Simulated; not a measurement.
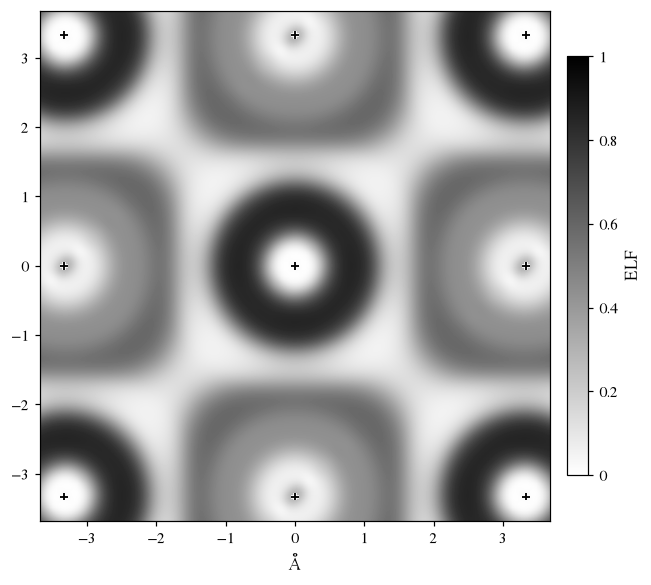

The ELF on a plane through atoms (crosses mark nuclei in the plane).

Computed with DFT r2SCAN, scalar-relativistic, plane waves, PAW.

Candidates:
A. LaBi, a = 6.66 Å, b = 6.66 Å, c = 6.66 Å, α = 90.00°, β = 90.00°, γ = 90.00°. Space group Fm-3m.
B. Ge, a = 4.92 Å, b = 4.92 Å, c = 2.71 Å, α = 90.00°, β = 90.00°, γ = 90.00°. Space group I4₁/amd; a structure from a database of computed crystals, not necessarily the ambient phase; computed pressure about 13 GPa in this cell.

> Which candidate gave the map?

Candidate A: LaBi on the (100) plane of the conventional cell, which holds La and Bi. La–Bi (3.33 Å): the ELF peaks at about 0.55 in the valence shell of Bi, 1.4 Å from its nucleus, and drops to about 0.20 between the two atoms; no shared electron pair shows on this line.

Of two timed runs behind this (r2SCAN cell relaxation; inputs of 2 atoms), the shorter took 15 s of wall time and the longer 2 min, on 1 to 2 threads of Arm Neoverse V1 or Intel Xeon 6975P-C (Granite Rapids). The hosts were shared with other jobs. The program was a development build.
